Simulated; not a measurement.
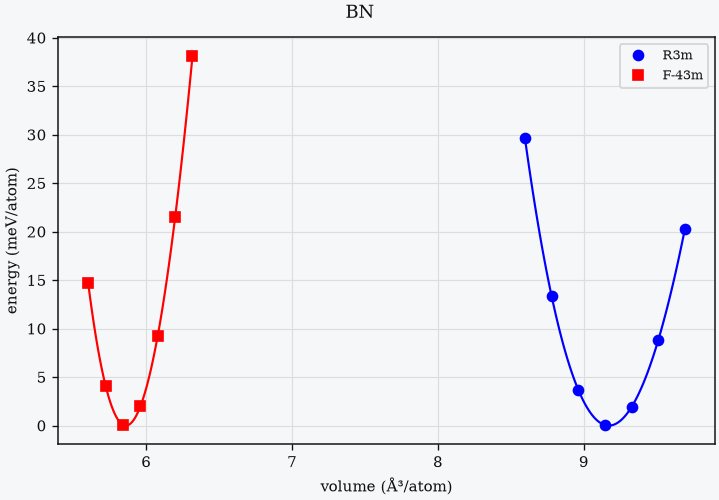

The plot gives the computed energy against volume, with one curve for each structure, for BN. Each energy curve has its own zero, so the curves don't rank the structures.

Calculation: all-electron LAPW DFT, no spin polarisation; energies at scaled volumes of the given cell, shape and fractions fixed, counted from the fit's minimum, third-order Birch-Murnaghan fit. Level: PBEsol.

| setting | value |
| --- | --- |
| occupations | Fermi–Dirac |
| smearing width | 0.05 eV |
| potentials | all electron LAPW, scalar relativistic |

Settings that differ: R3m: k mesh 12×12×12; F-43m: k mesh 13×13×13.

Order the curves by fitted equilibrium volume, smallest first.

F-43m 5.860, R3m 9.171 Å³/atom.

Order the curves by fitted bulk modulus, smallest first.

R3m 238.6, F-43m 385.8 GPa.

Limits of the calculation: the atomic fractions, and in a volume scan the shape, are frozen while scaling, which makes layered, chain and framework solids too stiff.

The computed values:

R3m:
```json
{"volume (Å³/atom)": "8.5960", "energy (meV/atom)": "29.65"}
{"volume (Å³/atom)": "8.7789", "energy (meV/atom)": "13.37"}
{"volume (Å³/atom)": "8.9618", "energy (meV/atom)": "3.69"}
{"volume (Å³/atom)": "9.1447", "energy (meV/atom)": "0.06"}
{"volume (Å³/atom)": "9.3276", "energy (meV/atom)": "1.93"}
{"volume (Å³/atom)": "9.5104", "energy (meV/atom)": "8.83"}
{"volume (Å³/atom)": "9.6933", "energy (meV/atom)": "20.32"}
```

F-43m:
```json
{"volume (Å³/atom)": "5.6017", "energy (meV/atom)": "14.69"}
{"volume (Å³/atom)": "5.7209", "energy (meV/atom)": "4.12"}
{"volume (Å³/atom)": "5.8401", "energy (meV/atom)": "0.08"}
{"volume (Å³/atom)": "5.9593", "energy (meV/atom)": "1.98"}
{"volume (Å³/atom)": "6.0785", "energy (meV/atom)": "9.27"}
{"volume (Å³/atom)": "6.1977", "energy (meV/atom)": "21.48"}
{"volume (Å³/atom)": "6.3168", "energy (meV/atom)": "38.15"}
```

Timing: of two timed runs behind this (PBEsol equation of state; inputs of 2 atoms), the shorter needed 69 s of wall time and the longer 3.6 min, on one thread of Arm Neoverse V2 or Intel Xeon Platinum 8375C (Ice Lake). The hosts were shared, so the times are rough. The program was a development build.
